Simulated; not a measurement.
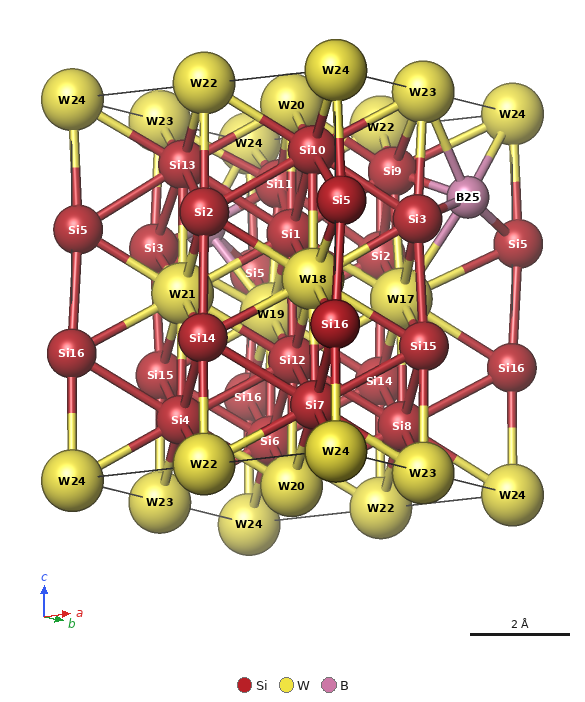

Fig. 1: The input geometry (ball-and-stick view of the cell of the calculation, seen at an oblique angle; atoms are numbered from 1 in the order of the input). An atom can appear more than once, as a periodic image.

**Nudged elastic band of W₈Si₁₆B (part 1 of 3)**

The run: nudged elastic band of W₈Si₁₆B (defect cell, 25 atoms in the cell). Method and program: DFT PBE, scalar-relativistic, plane waves, PAW, no spin polarisation.

The structure derives from an entry of the Crystallography Open Database. It belongs to a series of runs on one base structure; here: climbing-image band for the jump of B by 2.28 A. Figures and captions count atoms from 1; the log counts them from 0 in places.

Input file
```yaml
crystal:
  lattice:
    - [0.0, -6.4579906303, 0.0]
    - [-6.4579906303, 0.0, 0.0]
    - [0.0, 0.0, -7.866827823]
  atoms:
    - { symbol: Si, position: [0.4999986235, 0.4962116557, 0.6639545418] }
    - { symbol: Si, position: [0.4999996322, 0.003789658, 0.6639548515] }
    - { symbol: Si, position: [-6.8354e-06, 0.4648506533, 0.6601881736] }
    - { symbol: Si, position: [0.2452414328, 0.2499992719, 0.166712901] }
    - { symbol: Si, position: [-5.5783e-06, 0.0351546178, 0.660187688] }
    - { symbol: Si, position: [0.2488538104, 0.7500014799, 0.1691890827] }
    - { symbol: Si, position: [0.754756831, 0.249999613, 0.1667131827] }
    - { symbol: Si, position: [0.7511461111, 0.7500016134, 0.1691806389] }
    - { symbol: Si, position: [0.7147591709, 0.7499995534, 0.8397722458] }
    - { symbol: Si, position: [0.7462057631, 0.2500000973, 0.8360153547] }
    - { symbol: Si, position: [0.2852514044, 0.7500013407, 0.8397758796] }
    - { symbol: Si, position: [0.4999978986, 0.5047461464, 0.3332850316] }
    - { symbol: Si, position: [0.2537921419, 0.2500012144, 0.8360155147] }
    - { symbol: Si, position: [0.4999976052, -0.0047467384, 0.333287099] }
    - { symbol: Si, position: [4.8578e-06, 0.5011678945, 0.330807721] }
    - { symbol: Si, position: [1.0000045559, 0.998831427, 0.3308062061] }
    - { symbol: W, position: [0.7471873223, 0.7499996643, 0.5025181587] }
    - { symbol: W, position: [0.747445427, 0.2499999027, 0.4974822709] }
    - { symbol: W, position: [0.2528324098, 0.7499994847, 0.5025179967] }
    - { symbol: W, position: [0.5000003678, 0.4974632895, 0.0025213509] }
    - { symbol: W, position: [0.2525212691, 0.2500006578, 0.4974861669] }
    - { symbol: W, position: [0.5000005518, 0.0025299075, 0.002521902] }
    - { symbol: W, position: [3.5701e-06, 0.4971868637, -0.0025398474] }
    - { symbol: W, position: [4.0858e-06, 1.0028207102, 0.9974619264] }
    - { symbol: B, position: [1.19164e-05, 0.7500096886, 0.7500946499] }
basis:
  ecutwfc: 420
  xc_grid: 2
kpoints:
  mp_grid: { grid: [4, 4, 3], shift: [0.5, 0.5, 0.0] }
hamiltonian:
  xc: pbe
scf:
  occupations: { method: gaussian, width: 0.1 }
output:
  forces: true
neb:
  images: 3
  f_tol: 0.05
  max_iterations: 70
  order_check: false
  final_atoms:
    - { symbol: Si, position: [0.4962116557, 0.5000013765, 0.6639545418] }
    - { symbol: Si, position: [0.4648506533, 6.8354e-06, 0.6601881736] }
    - { symbol: Si, position: [0.003789658, 0.5000003678, 0.6639548515] }
    - { symbol: Si, position: [0.249999613, 0.245243169, 0.1667131827] }
    - { symbol: Si, position: [0.0351546178, 5.5783e-06, 0.660187688] }
    - { symbol: Si, position: [0.2499992719, 0.7547585672, 0.166712901] }
    - { symbol: Si, position: [0.7500016134, 0.2488538889, 0.1691806389] }
    - { symbol: Si, position: [0.7500014799, 0.7511461896, 0.1691890827] }
    - { symbol: Si, position: [0.7500013407, 0.7147485956, 0.8397758796] }
    - { symbol: Si, position: [0.7499995534, 0.2852408291, 0.8397722458] }
    - { symbol: Si, position: [0.2500012144, 0.7462078581, 0.8360155147] }
    - { symbol: Si, position: [0.5047461464, 0.5000021014, 0.3332850316] }
    - { symbol: Si, position: [0.2500000973, 0.2537942369, 0.8360153547] }
    - { symbol: Si, position: [0.5011678945, -4.8578e-06, 0.330807721] }
    - { symbol: Si, position: [-0.0047467384, 0.5000023948, 0.333287099] }
    - { symbol: Si, position: [0.998831427, 0.9999954441, 0.3308062061] }
    - { symbol: W, position: [0.7499994847, 0.7471675902, 0.5025179967] }
    - { symbol: W, position: [0.7499996643, 0.2528126777, 0.5025181587] }
    - { symbol: W, position: [0.2500006578, 0.7474787309, 0.4974861669] }
    - { symbol: W, position: [0.4974632895, 0.4999996322, 0.0025213509] }
    - { symbol: W, position: [0.2499999027, 0.252554573, 0.4974822709] }
    - { symbol: W, position: [0.4971868637, -3.5701e-06, -0.0025398474] }
    - { symbol: W, position: [0.0025299075, 0.4999994482, 0.002521902] }
    - { symbol: W, position: [0.0028207102, 0.9999959142, 0.9974619264] }
    - { symbol: B, position: [-0.2499903114, 0.9999880836, 0.7500946499] }
```

Run on 4 threads of Intel Xeon @ 2.50GHz (Skylake/Cascade Lake), 32 GiB of memory available, shared host.

Launch command:
```bash
dft run input.yaml --threads 4 --pin off --max-ram 10240MiB --backend cpu --events-out ev --progress --plain --runs-dir out
```

Log
```
Warning: neb: disabling space-group detection — the band's intermediate images generally break the endpoint symmetry, so no spatial operation reduces the k-mesh or symmetrises the density, except that a semilocal band can use its path's symmetry ahead of convergence; time reversal is kept, so that k and −k are solved as one point where they differ and the mesh holds both, and exact exchange and, on two spinor components, a DFT+U term hold to it where the run has them: on two components no moment then forms, and a state that bears one, which a typed moment (crystal.atoms[].spin; refused beside efield: under a hybrid functional) reaches, can lie lower, under hf by electronvolts; crystal.symmetry.detect: false (a key that needs symmetry detection or time reversal refuses this as the deck is read) with time_reversal: false beside it drops time reversal too
Engine: dft, x86_64-unknown-linux-gnu
Pseudopotentials: kind: paw
Pseudopotential: Si, paw, valence charge 4, recommended cutoff 420 eV (normal), Si.paw
Pseudopotential: W, paw, valence charge 14, recommended cutoff 420 eV (normal), W.paw
Pseudopotential: B, paw, valence charge 3, recommended cutoff 420 eV (normal), B.paw
Functional definition: PBE
  parameter kappa = 0.804
  parameter beta = 0.06672455060314922
  exchange = pbe_x(kappa = kappa, mu = beta*pi^2/3)
  correlation = pbe_c(beta = beta)
parallel-image band execution: 3 concurrent image workers
NEB image 0
Crystal: 25 atoms, lattice volume = 328.091 Å³
Basis set: ecut = 420 eV, 6383 PW (Γ), exchange–correlation on 90×90×108 points (8 copies of the dense FFT grid, shifted against one another)
Bands: 115, of which v1, the nominal top of the filled ones, is band 90 counted from 1 (89 counted from 0)
Symmetry: 1 space group operations
k-points: 24 of 48 (time reversal used)
Non-local potential: Si, projectors of the file, l = 0: 2, l = 1: 2, l = 2: 2
Non-local potential: W, projectors of the file, l = 0: 3, l = 1: 2, l = 2: 2, l = 3: 1
Non-local potential: B, projectors of the file, l = 0: 2, l = 1: 2, l = 2: 1
PAW form: soft (Blöchl's): semilocal exchange-correlation on the pseudo side does not see the compensation charge
PAW one-centre angular grid: Si, 110 points (default); XC on 64 Gauss nodes
PAW one-centre angular grid: W, 590 points (default); XC on 64 Gauss nodes
PAW one-centre angular grid: B, 110 points (default); XC on 64 Gauss nodes
Initial density: superposition of atomic densities (neutral atoms: chi_scale 0, normalization atom), corrected by the library's trained network
Initial wavefunctions: pseudopotential atomic-orbital guess
Functional: x = pbe(κ = 0.804, μ = 0.2195149727645171), c = pbe(β = 0.06672455060314922)
SCF iter   1: F=—  HF=-93412.174322 eV  |F-HF|=—  |Δ(HF+E_count)|=         —  Δρ=4.54e-3  dr2=1.22e-1  ethr=1.77e-3  ⟨swp⟩=7.3  Hψ=12756  notcnv=0
preconditioner: auto → Kerker (q_TF=auto, 2.466 Å⁻¹)  [metal: Δε(μ)=0.087 eV  Ē_g=7.708 eV  σ=0.100 eV  W_gap=0.43  n_scr=82 (ndim 8)  ℏωp=22.0 eV  f_vac=0.000  D(μ)=6.28/eV (n_scr^D=28)]
SCF iter   2: F=—  HF=-93412.166677 eV  |F-HF|=—  |Δ(HF+E_count)|=   7.65e-3  Δρ=2.61e-3  dr2=4.31e-2  ethr=6.83e-5  ⟨swp⟩=1.0  Hψ=3192  notcnv=0
SCF iter   3: F=—  HF=-93412.162878 eV  |F-HF|=—  |Δ(HF+E_count)|=   3.80e-3  Δρ=3.38e-4  dr2=6.38e-4  ethr=2.41e-5  ⟨swp⟩=2.0  Hψ=3078  notcnv=0
SCF iter   4: F=—  HF=-93412.162770 eV  |F-HF|=—  |Δ(HF+E_count)|=   1.08e-4  Δρ=1.22e-4  dr2=9.10e-5  ethr=3.56e-7  ⟨swp⟩=2.0  Hψ=3578  notcnv=0
SCF iter   5: F=—  HF=-93412.162750 eV  |F-HF|=—  |Δ(HF+E_count)|=   1.98e-5  Δρ=2.12e-5  dr2=2.15e-6  ethr=5.09e-8  ⟨swp⟩=2.3  Hψ=3508  notcnv=0
SCF iter   6: F=-93412.162750 eV  HF=-93412.162750 eV  |F-HF|=5.47e-8  |Δ(HF+E_count)|=   3.09e-7  Δρ=4.48e-6  dr2=9.07e-8  ethr=5.59e-11  ⟨swp⟩=3.2  Hψ=10301  notcnv=0
SCF 1 converged in 6 iterations: F = -93412.162750 eV  dr2 = 9.07e-8
  greatest PAW one-centre occupation: 0.999 electrons in one spin orbital (limit 2), on the W atom at site 23 (counted from 0), in its partial waves of l = 0
NSCF: frozen V_eff on 24 k-points
NEB image 4
SCF iter   1: F=—  HF=-93412.174273 eV  |F-HF|=—  |Δ(HF+E_count)|=         —  Δρ=4.54e-3  dr2=1.22e-1  ethr=1.77e-3  ⟨swp⟩=7.3  Hψ=12738  notcnv=0
SCF iter   2: F=—  HF=-93412.166683 eV  |F-HF|=—  |Δ(HF+E_count)|=   7.59e-3  Δρ=2.62e-3  dr2=4.32e-2  ethr=6.83e-5  ⟨swp⟩=1.0  Hψ=3192  notcnv=0
SCF iter   3: F=—  HF=-93412.162881 eV  |F-HF|=—  |Δ(HF+E_count)|=   3.80e-3  Δρ=3.38e-4  dr2=6.35e-4  ethr=2.41e-5  ⟨swp⟩=2.0  Hψ=3078  notcnv=0
SCF iter   4: F=—  HF=-93412.162768 eV  |F-HF|=—  |Δ(HF+E_count)|=   1.13e-4  Δρ=1.23e-4  dr2=9.10e-5  ethr=3.55e-7  ⟨swp⟩=2.0  Hψ=3578  notcnv=0
SCF iter   5: F=—  HF=-93412.162750 eV  |F-HF|=—  |Δ(HF+E_count)|=   1.73e-5  Δρ=2.12e-5  dr2=2.15e-6  ethr=5.08e-8  ⟨swp⟩=2.0  Hψ=3518  notcnv=0
SCF iter   6: F=-93412.162750 eV  HF=-93412.162750 eV  |F-HF|=5.47e-8  |Δ(HF+E_count)|=   3.08e-7  Δρ=4.48e-6  dr2=9.08e-8  ethr=5.59e-11  ⟨swp⟩=3.2  Hψ=10288  notcnv=0
SCF 2 converged in 6 iterations: F = -93412.162750 eV  dr2 = 9.08e-8
NSCF: frozen V_eff on 24 k-points
NEB end point (image 0): max|allowed force component| = 1.484e-2 eV/Å (the criterion of neb.relax_end_points is 1.000e-2)
NEB end point (image 4): max|allowed force component| = 1.484e-2 eV/Å (the criterion of neb.relax_end_points is 1.000e-2)
NEB image 1
SCF iter   1: F=—  HF=-93409.062517 eV  |F-HF|=—  |Δ(HF+E_count)|=         —  Δρ=5.91e-3  dr2=2.39e-1  ethr=1.77e-3  ⟨swp⟩=7.2  Hψ=12575  notcnv=0
preconditioner: auto → Kerker (q_TF=auto, 2.466 Å⁻¹)  [metal: Δε(μ)=0.023 eV  Ē_g=7.676 eV  σ=0.100 eV  W_gap=0.13  n_scr=82 (ndim 8)  ℏωp=22.0 eV  f_vac=0.000  D(μ)=7.03/eV (n_scr^D=40)]
SCF iter   2: F=—  HF=-93409.039779 eV  |F-HF|=—  |Δ(HF+E_count)|=   2.27e-2  Δρ=3.34e-3  dr2=9.25e-2  ethr=1.34e-4  ⟨swp⟩=1.0  Hψ=3192  notcnv=0
SCF iter   3: F=—  HF=-93409.027728 eV  |F-HF|=—  |Δ(HF+E_count)|=   1.21e-2  Δρ=5.04e-4  dr2=1.03e-3  ethr=5.17e-5  ⟨swp⟩=2.0  Hψ=3390  notcnv=0
SCF iter   4: F=—  HF=-93409.027551 eV  |F-HF|=—  |Δ(HF+E_count)|=   1.76e-4  Δρ=1.55e-4  dr2=1.66e-4  ethr=5.74e-7  ⟨swp⟩=2.0  Hψ=3723  notcnv=0
SCF iter   5: F=—  HF=-93409.027516 eV  |F-HF|=—  |Δ(HF+E_count)|=   3.52e-5  Δρ=2.33e-5  dr2=4.18e-6  ethr=9.28e-8  ⟨swp⟩=2.0  Hψ=3536  notcnv=0
SCF iter   6: F=—  HF=-93409.027561 eV  |F-HF|=—  |Δ(HF+E_count)|=   4.48e-5  Δρ=6.72e-6  dr2=2.16e-7  ethr=2.33e-9  ⟨swp⟩=2.0  Hψ=4079  notcnv=0
SCF iter   7: F=-93409.027561 eV  HF=-93409.027561 eV  |F-HF|=2.04e-9  |Δ(HF+E_count)|=   2.67e-8  Δρ=9.63e-7  dr2=3.96e-9  ethr=5.59e-11  ⟨swp⟩=4.0  Hψ=8347  notcnv=0
SCF 3 converged in 7 iterations: F = -93409.027561 eV  dr2 = 3.96e-9
NEB image 2
SCF iter   1: F=—  HF=-93405.132996 eV  |F-HF|=—  |Δ(HF+E_count)|=         —  Δρ=8.36e-3  dr2=3.19e-1  ethr=1.77e-3  ⟨swp⟩=7.3  Hψ=12657  notcnv=0
preconditioner: auto → Resta (q_TF=auto, 2.466 Å⁻¹)  ε∞=9.3  [insulator: Δε(μ)=0.136 eV  Ē_g=7.651 eV  σ=0.100 eV  W_gap=0.65  n_scr=82 (ndim 8)  ℏωp=22.0 eV  f_vac=0.000  D(μ)=3.40/eV (n_scr^D=14)  ε∞_Penn≈9.3]
SCF iter   2: F=—  HF=-93405.082782 eV  |F-HF|=—  |Δ(HF+E_count)|=   5.02e-2  Δρ=4.40e-3  dr2=8.73e-2  ethr=1.78e-4  ⟨swp⟩=1.6  Hψ=3211  notcnv=0  defer=2
SCF iter   3: F=—  HF=-93405.066281 eV  |F-HF|=—  |Δ(HF+E_count)|=   1.65e-2  Δρ=4.19e-4  dr2=9.32e-4  ethr=4.88e-5  ⟨swp⟩=2.0  Hψ=3757  notcnv=0  defer=2
SCF iter   4: F=—  HF=-93405.066182 eV  |F-HF|=—  |Δ(HF+E_count)|=   9.88e-5  Δρ=1.23e-4  dr2=4.22e-5  ethr=5.20e-7  ⟨swp⟩=2.0  Hψ=3726  notcnv=0  defer=2
SCF iter   5: F=—  HF=-93405.066208 eV  |F-HF|=—  |Δ(HF+E_count)|=   2.61e-5  Δρ=2.33e-5  dr2=1.63e-6  ethr=2.36e-8  ⟨swp⟩=2.0  Hψ=4135  notcnv=0  defer=33
SCF iter   6: F=-93405.066208 eV  HF=-93405.066208 eV  |F-HF|=2.77e-8  |Δ(HF+E_count)|=   1.57e-7  Δρ=3.85e-6  dr2=6.09e-8  ethr=5.59e-11  ⟨swp⟩=5.0  Hψ=9735  notcnv=0
SCF 4 converged in 6 iterations: F = -93405.066208 eV  dr2 = 6.09e-8
  greatest PAW one-centre occupation: 0.999 electrons in one spin orbital (limit 2), on the W atom at site 16 (counted from 0), in its partial waves of l = 0
NEB image 3
SCF iter   1: F=—  HF=-93409.062059 eV  |F-HF|=—  |Δ(HF+E_count)|=         —  Δρ=5.91e-3  dr2=2.39e-1  ethr=1.77e-3  ⟨swp⟩=7.2  Hψ=12585  notcnv=0
SCF iter   2: F=—  HF=-93409.039361 eV  |F-HF|=—  |Δ(HF+E_count)|=   2.27e-2  Δρ=3.34e-3  dr2=9.26e-2  ethr=1.33e-4  ⟨swp⟩=1.0  Hψ=3192  notcnv=0
SCF iter   3: F=—  HF=-93409.027317 eV  |F-HF|=—  |Δ(HF+E_count)|=   1.20e-2  Δρ=5.05e-4  dr2=1.02e-3  ethr=5.17e-5  ⟨swp⟩=2.0  Hψ=3390  notcnv=0
SCF iter   4: F=—  HF=-93409.027150 eV  |F-HF|=—  |Δ(HF+E_count)|=   1.67e-4  Δρ=1.54e-4  dr2=1.66e-4  ethr=5.72e-7  ⟨swp⟩=2.0  Hψ=3723  notcnv=0
SCF iter   5: F=—  HF=-93409.027118 eV  |F-HF|=—  |Δ(HF+E_count)|=   3.19e-5  Δρ=2.33e-5  dr2=4.19e-6  ethr=9.30e-8  ⟨swp⟩=2.0  Hψ=3504  notcnv=0
SCF iter   6: F=—  HF=-93409.027140 eV  |F-HF|=—  |Δ(HF+E_count)|=   2.11e-5  Δρ=6.75e-6  dr2=2.17e-7  ethr=2.34e-9  ⟨swp⟩=2.0  Hψ=4079  notcnv=0
SCF iter   7: F=-93409.027140 eV  HF=-93409.027140 eV  |F-HF|=2.04e-9  |Δ(HF+E_count)|=   2.70e-8  Δρ=9.64e-7  dr2=3.98e-9  ethr=5.59e-11  ⟨swp⟩=4.0  Hψ=8352  notcnv=0
SCF 5 converged in 7 iterations: F = -93409.027140 eV  dr2 = 3.98e-9
NEB iter   1: max|band force component| = 1.113e1 eV/Å  barrier→ = 7.0965 eV  barrier← = 7.0965 eV  Δτ_max = 0.1353 Å  (32 SCF iters)
NEB image 1
Initial density: handed on by an earlier stage of this run
Initial wavefunctions: those handed on with the density
iter 1 solved again at ethr=3.32e-4 eV; its pass at ethr=3.10e-3 eV (dr2=5.94e-1 eV) is discarded
SCF iter   1: F=—  HF=-93410.651587 eV  |F-HF|=—  |Δ(HF+E_count)|=         —  Δρ=9.17e-3  dr2=5.21e-1  ethr=3.32e-4  ⟨swp⟩=1.0  Hψ=12629  notcnv=0
preconditioner: auto → Kerker (q_TF=auto, 2.466 Å⁻¹)  [metal: Δε(μ)=0.017 eV  Ē_g=7.667 eV  σ=0.100 eV  W_gap=0.09  n_scr=82 (ndim 8)  ℏωp=22.0 eV  f_vac=0.000  D(μ)=6.92/eV (n_scr^D=40)]
SCF iter   2: F=—  HF=-93410.574099 eV  |F-HF|=—  |Δ(HF+E_count)|=   7.75e-2  Δρ=4.96e-3  dr2=1.73e-1  ethr=2.91e-4  ⟨swp⟩=1.2  Hψ=2765  notcnv=0
SCF iter   3: F=—  HF=-93410.538197 eV  |F-HF|=—  |Δ(HF+E_count)|=   3.59e-2  Δρ=5.62e-4  dr2=2.64e-3  ethr=9.65e-5  ⟨swp⟩=2.0  Hψ=4077  notcnv=0
SCF iter   4: F=—  HF=-93410.537759 eV  |F-HF|=—  |Δ(HF+E_count)|=   4.38e-4  Δρ=1.04e-4  dr2=5.06e-5  ethr=1.48e-6  ⟨swp⟩=2.0  Hψ=3886  notcnv=0
SCF iter   5: F=—  HF=-93410.537772 eV  |F-HF|=—  |Δ(HF+E_count)|=   1.30e-5  Δρ=2.09e-5  dr2=3.30e-6  ethr=2.83e-8  ⟨swp⟩=2.0  Hψ=4161  notcnv=0
SCF iter   6: F=-93410.537772 eV  HF=-93410.537772 eV  |F-HF|=4.84e-8  |Δ(HF+E_count)|=   4.11e-7  Δρ=3.93e-6  dr2=8.48e-8  ethr=5.59e-11  ⟨swp⟩=3.9  Hψ=10892  notcnv=0
SCF 6 converged in 6 iterations: F = -93410.537772 eV  dr2 = 8.48e-8
NEB image 2
iter 1 solved again at ethr=8.55e-4 eV; its pass at ethr=3.10e-3 eV (dr2=1.53e0 eV) is discarded
```
